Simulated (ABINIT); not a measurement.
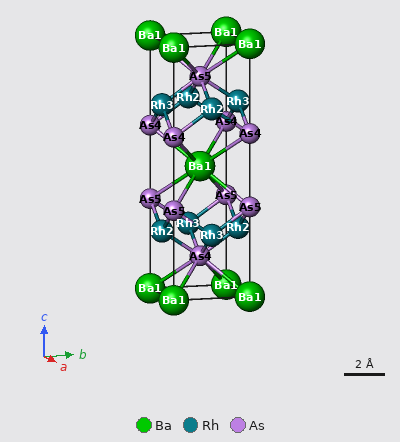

*The input geometry (ball-and-stick view of the cell 2 times as large as that of the calculation, set on its symmetry axes, seen slightly off an axis; atoms are numbered from 1 in the order of the input). An atom can appear more than once, as a periodic image.*

Near neighbours in the periodic cell (some may lie outside the picture): Ba has 8 As at 3.44 Å; Rh has 4 As at 2.45 Å; As has 4 Ba at 3.44 Å and 4 Rh at 2.45 Å.

**BaRh2As2: positron calculation (part 1 of 2)**

BaRh2As2 (I4/mmm, 5 atoms in the cell), computed with Kohn-Sham DFT of a periodic cell, LDA, JTH PAW LDA v2.0, no spin polarisation (ABINIT 10.8.3).

The structure derives from a Materials Project entry.

## Log
```
.Version 10.8.3 of ABINIT
 DATASET    1 : space group I4/m m m (#139); Bravais tI (body-center tetrag.)
================================================================================
 Values of the parameters that define the memory need for DATASET  1.
     intxc =       0    ionmov =       0      iscf =      17    lmnmax =      18
     lnmax =       6     mgfft =      45  mpssoang =       3    mqgrid =    3001
     natom =       5  nloc_mem =       2    nspden =       1   nspinor =       1
    nsppol =       1      nsym =      16    n1xccc =       1    ntypat =       3
    occopt =       3   xclevel =       1
       mpw =        1638          nfft =       91125          nkpt =          30
 PAW method is used; the additional fine FFT grid is defined by:
   mgfftf=        64    nfftf =    262144
================================================================================
================================================================================

 DATASET    2 : space group I4/m m m (#139); Bravais tI (body-center tetrag.)
================================================================================
 Values of the parameters that define the memory need for DATASET  2.
     intxc =       0    ionmov =       0      iscf =      17    lmnmax =      18
     lnmax =       6     mgfft =      45  mpssoang =       3    mqgrid =    3001
     natom =       5  nloc_mem =       2    nspden =       1   nspinor =       1
    nsppol =       1      nsym =      16    n1xccc =       1    ntypat =       3
    occopt =       2   xclevel =       1
       mpw =         805          nfft =       91125          nkpt =           1
 PAW method is used; the additional fine FFT grid is defined by:
   mgfftf=        64    nfftf =    262144
================================================================================
================================================================================

--------------------------------------------------------------------------------
------------- Echo of variables that govern the present computation ------------
--------------------------------------------------------------------------------
 -outvars: echo values of preprocessed input variables --------
            acell      1.3480733101E+01  1.3480733101E+01  1.3480733101E+01 Bohr
              amu      1.37327000E+02  1.02905500E+02  7.49215900E+01
             ecut      1.30000000E+01 Hartree
           getden1          0
           getden2          1
              ixc           7
      ixcpositron1          1
      ixcpositron2         11
           jdtset        1    2
           kptopt1          1
           kptopt2          0
         kptrlatt        6    0    0      0    6    0      0    0    6
          kptrlen1     4.60475931E+01
          kptrlen2     3.00000000E+01
            natom           5
            nband1         45
            nband2          1
           ndtset           2
            ngfft          45      45      45
          ngfftdg          64      64      64
             nkpt1         30
             nkpt2          1
            nline1          4
            nline2         10
           nnsclo1          0
           nnsclo2          2
            nstep          80
             nsym          16
           ntypat           3
           occopt1          3
           occopt2          2
        optforces1          2
        optforces2          0
        optstress1          1
        optstress2          0
        pawecutdg      2.60000000E+01 Hartree
         positron1          0
         positron2          1
           prtden1          1
           prtden2          0
        prtebands           0
           prteig           0
            prtwf           0
            rprim     -2.8465064870E-01  2.8465064870E-01  9.1539500560E-01
                       2.8465064870E-01 -2.8465064870E-01  9.1539500560E-01
                       2.8465064870E-01  2.8465064870E-01 -9.1539500560E-01
           shiftk1     0.00000000E+00  0.00000000E+00  0.00000000E+00
           shiftk2     5.00000000E-01  5.00000000E-01  5.00000000E-01
          spgroup         139
           toldfe1     0.00000000E+00 Hartree
           toldfe2     1.00000000E-07 Hartree
           tolvrs1     1.00000000E-10
           tolvrs2     0.00000000E+00
           tsmear1     3.67493000E-03 Hartree
           tsmear2     1.00000000E-02 Hartree
            typat      1  2  2  3  3
           useylm           1
           xangst      0.0000000000E+00  0.0000000000E+00  0.0000000000E+00
                       2.0306114042E+00 -1.1750094465E-16  3.2650751829E+00
                       0.0000000000E+00  2.0306114042E+00  3.2650751829E+00
                      -3.9946976480E-17  8.0777289574E-17  8.4270392840E+00
                      -4.5914376257E-17  6.8363246990E-17  4.6332614474E+00
            xcart      0.0000000000E+00  0.0000000000E+00  0.0000000000E+00
                       3.8372994221E+00 -2.2204460493E-16  6.1700978761E+00
                       0.0000000000E+00  3.8372994221E+00  6.1700978761E+00
                      -7.5488845105E-17  1.5264695449E-16  1.5924796299E+01
                      -8.6765596368E-17  1.2918781389E-16  8.7555952054E+00
             xred      0.0000000000E+00  0.0000000000E+00  0.0000000000E+00
                       2.5000000000E-01  7.5000000000E-01  5.0000000000E-01
                       7.5000000000E-01  2.5000000000E-01  5.0000000000E-01
                       6.4524083000E-01  6.4524083000E-01  1.0053699346E-17
                       3.5475917000E-01  3.5475917000E-01  5.5276136749E-18
            znucl       56.00000   45.00000   33.00000

================================================================================

 chkinp: Checking input parameters for consistency, jdtset=   1.

 chkinp: Checking input parameters for consistency, jdtset=   2.

================================================================================
== DATASET  1 ==================================================================

--- !DatasetInfo
iteration_state: {dtset: 1, }
dimensions: {natom: 5, nkpt: 30, mband: 45, nsppol: 1, nspinor: 1, nspden: 1, mpw: 1638, }
cutoff_energies: {ecut:  13.0, pawecutdg:  26.0, }
electrons: {nelect:   7.40000000E+01, charge:   0.00000000E+00, occopt:   3.00000000E+00, tsmear:   3.67493000E-03, }
meta: {optdriver: 0, ionmov: 0, optcell: 0, iscf: 17, paral_kgb: 0, }
...

 Exchange-correlation functional for the present dataset will be:
  LDA: Perdew-Wang 92 LSD fit to Ceperley-Alder data - ixc=7
  J.P.Perdew and Y.Wang, PRB 45, 13244 (1992)

 Real(R)+Recip(G) space primitive vectors, cartesian coordinates (Bohr,Bohr^-1):
 R(1)= -3.8372994  3.8372994 12.3401958  G(1)=  0.0000000  0.1303000  0.0405180
 R(2)=  3.8372994 -3.8372994 12.3401958  G(2)=  0.1303000  0.0000000  0.0405180
 R(3)=  3.8372994  3.8372994-12.3401958  G(3)=  0.1303000  0.1303000  0.0000000
 Unit cell volume ucvol=  7.2683096E+02 bohr^3
 Angles (23,13,12)=  1.46924065E+02  1.46924065E+02  4.74762290E+01 degrees

 Coarse grid specifications (used for wave-functions):

 getcut: wavevector=  0.0000  0.0000  0.0000  ngfft=  45  45  45
         ecut(hartree)=     13.000   => boxcut(ratio)=   2.01385

 Fine grid specifications (used for densities):

 getcut: wavevector=  0.0000  0.0000  0.0000  ngfft=  64  64  64
         ecut(hartree)=     26.000   => boxcut(ratio)=   2.06856

--- Pseudopotential description ------------------------------------------------
- pspini: atom type   1  psp file is ./Ba.LDA_PW-JTH.xml
 Pseudopotential format is: paw10
 basis_size (lnmax)=  6 (lmn_size= 18), orbitals=   0   0   1   1   2   2
 Spheres core radius: rc_sph= 2.31518568
 Shapefunction is SIN type: shapef(r)=[sin(pi*r/rshp)/(pi*r/rshp)]**2
 Radius for shape functions =  1.90897922
 Compensation charge density is not taken into account in XC energy/potential

- pspini: atom type   2  psp file is ./Rh.LDA_PW-JTH.xml
 Pseudopotential format is: paw10
 basis_size (lnmax)=  6 (lmn_size= 18), orbitals=   0   0   1   1   2   2
 Spheres core radius: rc_sph= 2.21251062
 Shapefunction is SIN type: shapef(r)=[sin(pi*r/rshp)/(pi*r/rshp)]**2
 Radius for shape functions =  2.00372819
 Compensation charge density is not taken into account in XC energy/potential

- pspini: atom type   3  psp file is ./As.LDA_PW-JTH.xml
 Pseudopotential format is: paw10
 basis_size (lnmax)=  6 (lmn_size= 18), orbitals=   0   0   1   1   2   2
 Spheres core radius: rc_sph= 2.10391912
 Shapefunction is BESSEL type: shapef(r,l)=aa(1,l)*jl(q(1,l)*r)+aa(2,l)*jl(q(2,l)*r)
 Radius for shape functions =  1.70360438
 Compensation charge density is not taken into account in XC energy/potential

   1.10684599E+04                                ecore*ucvol(ha*bohr**3)
--------------------------------------------------------------------------------

================================================================================

--- !BeginCycle
iteration_state: {dtset: 1, }
solver: {iscf: 17, nstep: 80, nline: 4, wfoptalg: 10, }
tolerances: {tolvrs: 1.00E-10, }
...

     iter   Etot(hartree)      deltaE(h)  residm     nres2
 ETOT  1  -470.79164132010    -4.708E+02 3.829E+01 1.096E+02
 ETOT  2  -478.27981309225    -7.488E+00 9.851E-02 2.164E+02
 ETOT  3  -477.78448444321     4.953E-01 6.523E-02 1.288E+01
 ETOT  4  -477.76405471478     2.043E-02 6.174E-02 3.838E+00
 ETOT  5  -477.75440366916     9.651E-03 1.225E-02 2.359E+00
 ETOT  6  -477.74261352805     1.179E-02 8.472E-03 9.506E-02
 ETOT  7  -477.74272425268    -1.107E-04 9.657E-03 1.359E-02
 ETOT  8  -477.74273993896    -1.569E-05 7.405E-03 1.061E-02
 ETOT  9  -477.74271892380     2.102E-05 1.782E-03 7.555E-04
 ETOT 10  -477.74271648744     2.436E-06 1.038E-03 2.488E-04
 ETOT 11  -477.74271611164     3.758E-07 1.707E-03 9.107E-06
 ETOT 12  -477.74271611084     7.988E-10 8.951E-04 3.452E-06
 ETOT 13  -477.74271610444     6.402E-09 1.541E-03 2.528E-07
 ETOT 14  -477.74271610401     4.256E-10 6.594E-04 3.779E-08
 ETOT 15  -477.74271610393     8.123E-11 1.014E-03 1.349E-08
 ETOT 16  -477.74271610390     3.348E-11 6.302E-04 6.128E-10
 ETOT 17  -477.74271610390    -1.137E-12 1.018E-03 1.108E-10
 ETOT 18  -477.74271610390     2.160E-12 5.726E-04 1.286E-11

 At SCF step   18       nres2   =  1.29E-11 < tolvrs=  1.00E-10 =>converged.

 Cartesian components of stress tensor (hartree/bohr^3)
  sigma(1 1)=  1.95758977E-04  sigma(3 2)=  0.00000000E+00
  sigma(2 2)=  1.95758977E-04  sigma(3 1)=  0.00000000E+00
  sigma(3 3)=  1.90318004E-04  sigma(2 1)=  0.00000000E+00

--- !ResultsGS
iteration_state: {dtset: 1, }
comment   : Summary of ground state results
lattice_vectors:
- [ -3.8372994,   3.8372994,  12.3401958, ]
- [  3.8372994,  -3.8372994,  12.3401958, ]
- [  3.8372994,   3.8372994, -12.3401958, ]
lattice_lengths: [  13.48073,   13.48073,   13.48073, ]
lattice_angles: [146.924, 146.924,  47.476, ] # degrees, (23, 13, 12)
lattice_volume:   7.2683096E+02
convergence: {deltae:  2.160E-12, res2:  1.286E-11, residm:  5.726E-04, diffor: null, }
etotal    :  -4.77742716E+02
entropy   :   0.00000000E+00
fermie    :   2.98659643E-01
cartesian_stress_tensor: # hartree/bohr^3
- [  1.95758977E-04,   0.00000000E+00,   0.00000000E+00, ]
- [  0.00000000E+00,   1.95758977E-04,   0.00000000E+00, ]
- [  0.00000000E+00,   0.00000000E+00,   1.90318004E-04, ]
pressure_GPa:  -5.7061E+00
xred      :
- [  0.0000E+00,   0.0000E+00,   0.0000E+00, Ba]
- [  2.5000E-01,   7.5000E-01,   5.0000E-01, Rh]
- [  7.5000E-01,   2.5000E-01,   5.0000E-01, Rh]
- [  6.4524E-01,   6.4524E-01,   1.0054E-17, As]
- [  3.5476E-01,   3.5476E-01,   5.5276E-18, As]
cartesian_forces: # hartree/bohr
- [ -1.64461843E-31,  -3.46944695E-19,  -1.73472348E-19, ]
- [  1.06900079E-30,  -3.46944695E-19,  -1.73472348E-19, ]
- [ -1.39792447E-30,  -3.46944695E-19,  -1.73472348E-19, ]
- [ -3.33429074E-19,  -2.41509724E-18,   5.19745878E-03, ]
- [  3.33429074E-19,   3.45593133E-18,  -5.19745878E-03, ]
force_length_stats: {min:   3.87895961E-19, max:   5.19745878E-03, mean:   2.07898351E-03, }
...

 Integrated electronic density in atomic spheres:
 ------------------------------------------------
 Atom  Sphere_radius  Integrated_density
    1        2.31519          6.49739495
    2        2.21251         14.95295824
    3        2.21251         14.95295824
    4        2.10392         12.71163967
    5        2.10392         12.71163967

================================================================================

 ----iterations are completed or convergence reached----

 Mean square residual over all n,k,spin=   18.833E-07; max=  57.257E-05
 reduced coordinates (array xred) for    5 atoms
       0.000000000000      0.000000000000      0.000000000000
       0.250000000000      0.750000000000      0.500000000000
       0.750000000000      0.250000000000      0.500000000000
       0.645240830000      0.645240830000      0.000000000000
       0.354759170000      0.354759170000      0.000000000000
 rms dE/dt=  4.0564E-02; max dE/dt=  6.4138E-02; dE/dt below (all hartree)
    1       0.000000000000      0.000000000000      0.000000000000
    2      -0.000000000000      0.000000000000     -0.000000000000
    3      -0.000000000000     -0.000000000000      0.000000000000
    4      -0.064137658783     -0.064137658783      0.064137658783
    5       0.064137658783      0.064137658783     -0.064137658783

 cartesian coordinates (angstrom) at end:
    1      0.00000000000000     0.00000000000000     0.00000000000000
    2      2.03061140418617    -0.00000000000000     3.26507518285241
    3      0.00000000000000     2.03061140418617     3.26507518285241
    4     -0.00000000000000     0.00000000000000     8.42703928398438
    5     -0.00000000000000     0.00000000000000     4.63326144742528

 cartesian forces (hartree/bohr) at end:
    1     -0.00000000000000    -0.00000000000000    -0.00000000000000
    2      0.00000000000000    -0.00000000000000    -0.00000000000000
    3     -0.00000000000000    -0.00000000000000    -0.00000000000000
    4     -0.00000000000000    -0.00000000000000     0.00519745878194
    5      0.00000000000000     0.00000000000000    -0.00519745878194
 frms,max,avg= 1.8978436E-03 5.1974588E-03   0.000E+00  0.000E+00  0.000E+00 h/b
```

Time and hardware: the ABINIT run behind this (5 atoms in its input) took 4.6 min of wall time on one thread of Arm Neoverse V1. The command was `abinit run.abi > log 2>&1`. The host was shared with other jobs.
